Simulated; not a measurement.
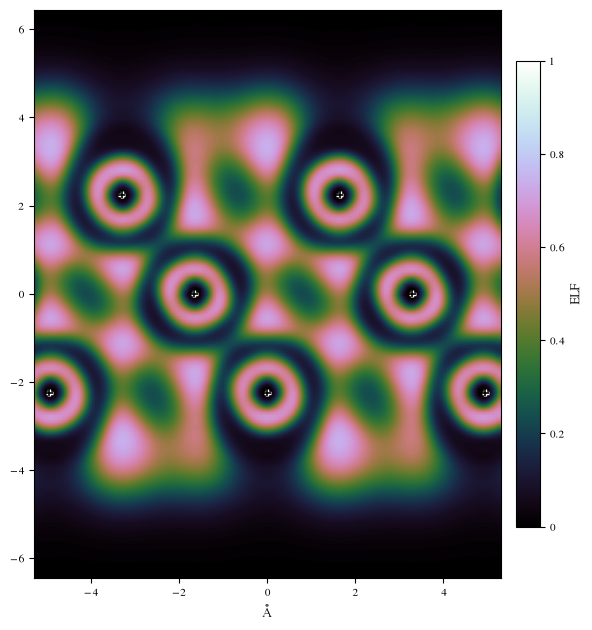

The ELF on a plane through atoms (crosses mark nuclei in the plane).

These are results of an electronic-structure code, DFT PBE+D3(BJ), scalar-relativistic, plane waves, PAW, not measurements.

Candidates:
A. Ti (slab), a = 5.71 Å, b = 5.71 Å, c = 20.66 Å, α = 90.00°, β = 90.00°, γ = 120.00°. Computed without spin polarisation.
B. CaF2 (slab), a = 7.73 Å, b = 5.47 Å, c = 21.80 Å, α = 90.00°, β = 90.00°, γ = 90.00°. Relaxed with some atoms or directions held in place (force components of up to 1.3 eV/Å remain).

Question: Which candidate gave the map?

Answer: Candidate A: Ti on the (110) plane of the calculation cell, a cut from vacuum to vacuum, which holds Ti. Ti–Ti (2.79 Å): the ELF is about 0.25 at the midpoint (no localised pair shows between them).

Of two timed runs behind this (PBE+D3(BJ) relaxation; inputs of 12 to 24 atoms), the shorter needed 25 s of wall time and the longer 1.8 min, on 4 threads of Arm Neoverse V1 or Arm Neoverse V2. The hosts were shared with other jobs. The program was a development build.
